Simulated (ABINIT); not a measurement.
# Run report: C, geometry relaxation (part 2 of 2)

The same run, continued: C (Fd-3m, 2 atoms in the cell); Kohn-Sham DFT of a periodic cell, PBE, PseudoDojo NC SR PBE v0.4.1 standard, no spin polarisation (ABINIT 10.8.3); cutoff 1115.67 eV, 10×10×10 k-mesh, fermi-dirac of 0.05 eV. The structure derives from an entry of the Crystallography Open Database.

Geometry of the input (Å; fractional positions):
```
0.0000  1.7834  1.7834
1.7834  0.0000  1.7834
1.7834  1.7834  0.0000
C  0.7500  0.7500  0.7500
C  0.5000  0.5000  0.5000
```

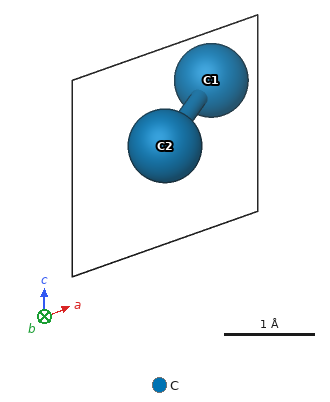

**Figure 1.** The geometry at step 1 of the log (ball-and-stick view of the cell of the calculation, along the b axis; atoms are numbered from 1 in the order of the input).

What the program printed, continued:
```
 Cartesian components of stress tensor (hartree/bohr^3)
  sigma(1 1)=  2.43452976E-05  sigma(3 2)=  0.00000000E+00
  sigma(2 2)=  2.43452976E-05  sigma(3 1)=  0.00000000E+00
  sigma(3 3)=  2.43452976E-05  sigma(2 1)=  0.00000000E+00

--- !ResultsGS
iteration_state: {dtset: 1, itime: 2, icycle: 1, }
comment   : Summary of ground state results
lattice_vectors:
- [  0.0000000,   3.3774579,   3.3774579, ]
- [  3.3774579,   0.0000000,   3.3774579, ]
- [  3.3774579,   3.3774579,   0.0000000, ]
lattice_lengths: [   4.77645,    4.77645,    4.77645, ]
lattice_angles: [ 60.000,  60.000,  60.000, ] # degrees, (23, 13, 12)
lattice_volume:   7.7054824E+01
convergence: {deltae:  1.119E-13, res2:  4.961E-13, residm:  3.686E-12, diffor: null, }
etotal    :  -1.20376330E+01
entropy   :   0.00000000E+00
fermie    :   4.77371640E-01
cartesian_stress_tensor: # hartree/bohr^3
- [  2.43452976E-05,   0.00000000E+00,   0.00000000E+00, ]
- [  0.00000000E+00,   2.43452976E-05,   0.00000000E+00, ]
- [  0.00000000E+00,   0.00000000E+00,   2.43452976E-05, ]
pressure_GPa:  -7.1626E-01
xred      :
- [  7.5000E-01,   7.5000E-01,   7.5000E-01,  C]
- [  5.0000E-01,   5.0000E-01,   5.0000E-01,  C]
cartesian_forces: # hartree/bohr
- [  0.00000000E+00,  -1.24568782E-30,   1.24568782E-30, ]
- [ -3.50324616E-46,   1.24568782E-30,  -1.24568782E-30, ]
force_length_stats: {min:   1.76166860E-30, max:   1.76166860E-30, mean:   1.76166860E-30, }
...

 Integrated electronic density in atomic spheres:
 ------------------------------------------------
 Atom  Sphere_radius  Integrated_density
    1        2.00000          4.67177533
    2        2.00000          4.70968930

---OUTPUT-----------------------------------------------------------------------

 Cartesian coordinates (xcart) [bohr]
  5.06618685771259E+00  5.06618685771260E+00  5.06618685771259E+00
  3.37745790514173E+00  3.37745790514173E+00  3.37745790514173E+00
 Reduced coordinates (xred)
  7.50000000000000E-01  7.50000000000000E-01  7.50000000000000E-01
  5.00000000000000E-01  5.00000000000000E-01  5.00000000000000E-01
 Cartesian forces (fcart) [Ha/bohr]; max,rms= 1.24569E-30 1.01710E-30 (free atoms)
  0.00000000000000E+00 -1.24568781590845E-30  1.24568781590845E-30
 -3.50324616081204E-46  1.24568781590845E-30 -1.24568781590845E-30
 Gradient of E wrt nuclear positions in reduced coordinates (gred)
 -1.42619726667586E-45 -4.20725816117873E-30  4.20725816117873E-30
  2.42990622726651E-46  4.20725816117873E-30 -4.20725816117873E-30
 Scale of Primitive Cell (acell) [bohr]
  4.77644677579566E+00  4.77644677579566E+00  4.77644677579566E+00
 Real space primitive translations (rprimd) [bohr]
  0.00000000000000E+00  3.37745790514173E+00  3.37745790514173E+00
  3.37745790514173E+00  0.00000000000000E+00  3.37745790514173E+00
  3.37745790514173E+00  3.37745790514173E+00  0.00000000000000E+00
 Unitary Cell Volume (ucvol) [Bohr^3]=  7.70548235705061E+01
 Angles (23,13,12)= [degrees]
  6.00000000000000E+01  6.00000000000000E+01  6.00000000000000E+01
 Lengths [Bohr]
  4.77644677579566E+00  4.77644677579566E+00  4.77644677579566E+00
 Stress tensor in cartesian coordinates (strten) [Ha/bohr^3]
  2.43452976079438E-05  0.00000000000000E+00  0.00000000000000E+00
  0.00000000000000E+00  2.43452976079403E-05  0.00000000000000E+00
  0.00000000000000E+00  0.00000000000000E+00  2.43452976079455E-05
 Total energy (etotal) [Ha]= -1.20376329759034E+01

 Difference of energy with previous step (new-old):
           Absolute (Ha)=-1.21335E-05
           Relative     =-1.00796E-06

--- Iteration: ( 3/50) Internal Cycle: (1/1)
--------------------------------------------------------------------------------

---SELF-CONSISTENT-FIELD CONVERGENCE--------------------------------------------

--- !BeginCycle
iteration_state: {dtset: 1, itime: 3, icycle: 1, }
solver: {iscf: 7, nstep: 80, nline: 4, wfoptalg: 0, }
tolerances: {tolvrs: 1.00E-12, }
...

     iter   Etot(hartree)      deltaE(h)  residm     vres2
 ETOT  1  -12.037633857491    -1.204E+01 9.314E-04 5.759E-03
 ETOT  2  -12.037634525795    -6.683E-07 4.126E-09 7.220E-05
 ETOT  3  -12.037634529391    -3.596E-09 1.008E-09 2.796E-06
 ETOT  4  -12.037634529534    -1.431E-10 1.187E-10 6.324E-09
 ETOT  5  -12.037634529534    -4.086E-14 2.787E-12 1.479E-11
 ETOT  6  -12.037634529534    -3.020E-14 2.328E-13 3.096E-14

 At SCF step    6       vres2   =  3.10E-14 < tolvrs=  1.00E-12 =>converged.

 Cartesian components of stress tensor (hartree/bohr^3)
  sigma(1 1)=  1.29430563E-07  sigma(3 2)=  0.00000000E+00
  sigma(2 2)=  1.29430563E-07  sigma(3 1)=  0.00000000E+00
  sigma(3 3)=  1.29430563E-07  sigma(2 1)=  0.00000000E+00

--- !ResultsGS
iteration_state: {dtset: 1, itime: 3, icycle: 1, }
comment   : Summary of ground state results
lattice_vectors:
- [  0.0000000,   3.3756032,   3.3756032, ]
- [  3.3756032,   0.0000000,   3.3756032, ]
- [  3.3756032,   3.3756032,   0.0000000, ]
lattice_lengths: [   4.77382,    4.77382,    4.77382, ]
lattice_angles: [ 60.000,  60.000,  60.000, ] # degrees, (23, 13, 12)
lattice_volume:   7.6927953E+01
convergence: {deltae: -3.020E-14, res2:  3.096E-14, residm:  2.328E-13, diffor: null, }
etotal    :  -1.20376345E+01
entropy   :   0.00000000E+00
fermie    :   4.78547803E-01
cartesian_stress_tensor: # hartree/bohr^3
- [  1.29430563E-07,   0.00000000E+00,   0.00000000E+00, ]
- [  0.00000000E+00,   1.29430563E-07,   0.00000000E+00, ]
- [  0.00000000E+00,   0.00000000E+00,   1.29430563E-07, ]
pressure_GPa:  -3.8080E-03
xred      :
- [  7.5000E-01,   7.5000E-01,   7.5000E-01,  C]
- [  5.0000E-01,   5.0000E-01,   5.0000E-01,  C]
cartesian_forces: # hartree/bohr
- [ -5.14128549E-30,   2.96013407E-30,  -4.67389590E-31, ]
- [  5.14128549E-30,  -2.96013407E-30,   4.67389590E-31, ]
force_length_stats: {min:   5.95093802E-30, max:   5.95093802E-30, mean:   5.95093802E-30, }
...

 Integrated electronic density in atomic spheres:
 ------------------------------------------------
 Atom  Sphere_radius  Integrated_density
    1        2.00000          4.67153861
    2        2.00000          4.70945199

---OUTPUT-----------------------------------------------------------------------

 Cartesian coordinates (xcart) [bohr]
  5.06340484325209E+00  5.06340484325209E+00  5.06340484325209E+00
  3.37560322883472E+00  3.37560322883472E+00  3.37560322883472E+00
 Reduced coordinates (xred)
  7.50000000000000E-01  7.50000000000000E-01  7.50000000000000E-01
  5.00000000000000E-01  5.00000000000000E-01  5.00000000000000E-01
 Cartesian forces (fcart) [Ha/bohr]; max,rms= 5.14129E-30 3.43578E-30 (free atoms)
 -5.14128549428283E-30  2.96013407246587E-30 -4.67389590389348E-31
  5.14128549428283E-30 -2.96013407246587E-30  4.67389590389348E-31
 Gradient of E wrt nuclear positions in reduced coordinates (gred)
 -8.41451632235746E-30  1.89326617253043E-29  7.36270178206277E-30
  8.41451632235746E-30 -1.89326617253043E-29 -7.36270178206277E-30
 Scale of Primitive Cell (acell) [bohr]
  4.77382386740848E+00  4.77382386740848E+00  4.77382386740848E+00
 Real space primitive translations (rprimd) [bohr]
  0.00000000000000E+00  3.37560322883472E+00  3.37560322883472E+00
  3.37560322883472E+00  0.00000000000000E+00  3.37560322883472E+00
  3.37560322883472E+00  3.37560322883472E+00  0.00000000000000E+00
 Unitary Cell Volume (ucvol) [Bohr^3]=  7.69279530397840E+01
 Angles (23,13,12)= [degrees]
  6.00000000000000E+01  6.00000000000000E+01  6.00000000000000E+01
 Lengths [Bohr]
  4.77382386740848E+00  4.77382386740848E+00  4.77382386740848E+00
 Stress tensor in cartesian coordinates (strten) [Ha/bohr^3]
  1.29430562630442E-07  0.00000000000000E+00  0.00000000000000E+00
  0.00000000000000E+00  1.29430562642585E-07  0.00000000000000E+00
  0.00000000000000E+00  0.00000000000000E+00  1.29430562637381E-07
 Total energy (etotal) [Ha]= -1.20376345295343E+01

 Difference of energy with previous step (new-old):
           Absolute (Ha)=-1.55363E-06
           Relative     =-1.29064E-07

 At Broyd/MD step   3, gradients are converged :
  max grad (force/stress) = 1.2943E-05 < tolmxf= 2.0000E-05 ha/bohr (free atoms)

================================================================================

 ----iterations are completed or convergence reached----

 Mean square residual over all n,k,spin=   17.711E-16; max=  23.281E-14
 reduced coordinates (array xred) for    2 atoms
       0.750000000000      0.750000000000      0.750000000000
       0.500000000000      0.500000000000      0.500000000000
 rms dE/dt=  1.3442E-29; max dE/dt=  2.5244E-29; dE/dt below (all hartree)
    1      -0.000000000000      0.000000000000      0.000000000000
    2       0.000000000000     -0.000000000000     -0.000000000000

 cartesian coordinates (angstrom) at end:
    1      2.67943845080712     2.67943845080712     2.67943845080712
    2      1.78629230053808     1.78629230053808     1.78629230053808

 cartesian forces (hartree/bohr) at end:
    1     -0.00000000000000     0.00000000000000    -0.00000000000000
    2      0.00000000000000    -0.00000000000000     0.00000000000000
 frms,max,avg= 3.4357757E-30 5.1412855E-30   0.000E+00  0.000E+00  0.000E+00 h/b

 cartesian forces (eV/Angstrom) at end:
    1     -0.00000000000000     0.00000000000000    -0.00000000000000
    2      0.00000000000000    -0.00000000000000     0.00000000000000
 frms,max,avg= 1.7667469E-28 2.6437553E-28   0.000E+00  0.000E+00  0.000E+00 e/A
 length scales=  4.773823867408  4.773823867408  4.773823867408 bohr
              =  2.526198797784  2.526198797784  2.526198797784 angstroms
 Fermi (or HOMO) energy (hartree) =   0.47855   Average Vxc (hartree)=  -0.49275
 Eigenvalues (hartree) for nkpt=  47  k points:
 kpt#   1, nband=  8, wtk=  0.00100, kpt=  0.0000  0.0000  0.0000 (reduced coord)
  -0.41172    0.37556    0.37556    0.37556    0.58174    0.58174    0.58174    0.86129
      occupation numbers for kpt#   1
   2.00000    2.00000    2.00000    2.00000    0.00000    0.00000    0.00000    0.00000
 prteigrs : prtvol=0 or 1, do not print more k-points.

--- !EnergyTerms
iteration_state     : {dtset: 1, itime: 3, icycle: 1, }
comment             : Components of total free energy in Hartree
kinetic             :  8.45847659831432E+00
hartree             :  9.68569943763449E-01
xc                  : -4.33593924979498E+00
Ewald energy        : -1.27664246748606E+01
psp_core            :  8.97144224348320E-01
local_psp           : -4.69493222738382E+00
non_local_psp       : -5.64529143920975E-01
internal            : -1.20376345295343E+01
'-kT*entropy'       :  3.10579894647052E-16
total_energy        : -1.20376345295343E+01
total_energy_eV     : -3.27560722671114E+02
band_energy         :  3.71866644728436E-01
...

 Cartesian components of stress tensor (hartree/bohr^3)
  sigma(1 1)=  1.29430563E-07  sigma(3 2)=  0.00000000E+00
  sigma(2 2)=  1.29430563E-07  sigma(3 1)=  0.00000000E+00
  sigma(3 3)=  1.29430563E-07  sigma(2 1)=  0.00000000E+00

-Cartesian components of stress tensor (GPa)         [Pressure= -3.8080E-03 GPa]
- sigma(1 1)=  3.80797862E-03  sigma(3 2)=  0.00000000E+00
- sigma(2 2)=  3.80797862E-03  sigma(3 1)=  0.00000000E+00
- sigma(3 3)=  3.80797862E-03  sigma(2 1)=  0.00000000E+00

== END DATASET(S) ==============================================================
================================================================================

 -outvars: echo values of variables after computation  --------
            acell      4.7738238674E+00  4.7738238674E+00  4.7738238674E+00 Bohr
           etotal     -1.2037634530E+01
            fcart     -5.1412854943E-30  2.9601340725E-30 -4.6738959039E-31
                       5.1412854943E-30 -2.9601340725E-30  4.6738959039E-31
            rprim      0.0000000000E+00  7.0710678119E-01  7.0710678119E-01
                       7.0710678119E-01  0.0000000000E+00  7.0710678119E-01
                       7.0710678119E-01  7.0710678119E-01  0.0000000000E+00
           strten      1.2943056263E-07  1.2943056264E-07  1.2943056264E-07
                       0.0000000000E+00  0.0000000000E+00  0.0000000000E+00
           xangst      2.6794384508E+00  2.6794384508E+00  2.6794384508E+00
                       1.7862923005E+00  1.7862923005E+00  1.7862923005E+00
             xred      7.5000000000E-01  7.5000000000E-01  7.5000000000E-01
                       5.0000000000E-01  5.0000000000E-01  5.0000000000E-01
 Calculation completed.
```

Trajectory as extended XYZ (Å, eV, eV/Å), 3 frames, from step=0 to step=2:
```
2
Lattice="0.0000 1.7834 1.7834 1.7834 0.0000 1.7834 1.7834 1.7834 0.0000" Properties=species:S:1:pos:R:3:forces:R:3 step=0 energy=-327.56035
C     2.6751    2.6751    2.6751    0.0000   0.0000   0.0000
C     1.7834    1.7834    1.7834    0.0000   0.0000   0.0000
2
Lattice="0.0000 1.7873 1.7873 1.7873 0.0000 1.7873 1.7873 1.7873 0.0000" Properties=species:S:1:pos:R:3:forces:R:3 step=1 energy=-327.56068
C     2.6809    2.6809    2.6809    0.0000   0.0000   0.0000
C     1.7873    1.7873    1.7873    0.0000   0.0000   0.0000
2
Lattice="0.0000 1.7863 1.7863 1.7863 0.0000 1.7863 1.7863 1.7863 0.0000" Properties=species:S:1:pos:R:3:forces:R:3 step=2 energy=-327.56072
C     2.6794    2.6794    2.6794    0.0000   0.0000   0.0000
C     1.7863    1.7863    1.7863    0.0000   0.0000   0.0000
```

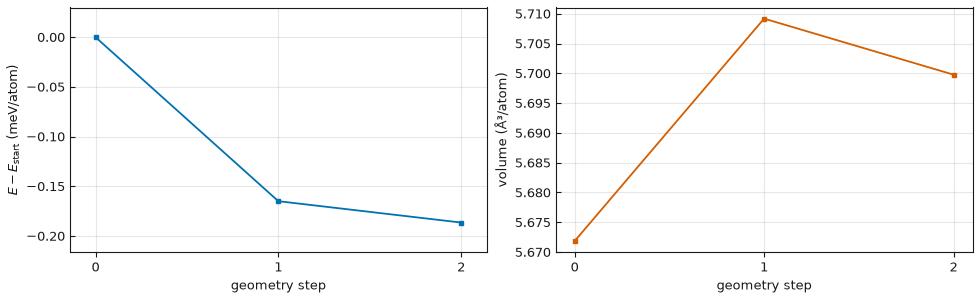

**Figure 2.** Progress of the relaxation, step by step (steps are counted from 0). The atoms keep their places relative to the cell (all moves are under 0.005 Å). Cell: a = b = c 3.567 → 3.573 Å (+0.2 %). Volume +0.5 %. The space group stays Fd-3m (No. 227). The energy falls by 0.2 meV per atom in 2 geometry steps. All forces vanish by symmetry, so only the cell relaxes.

Command: `abinit run.abi > log 2>&1`.
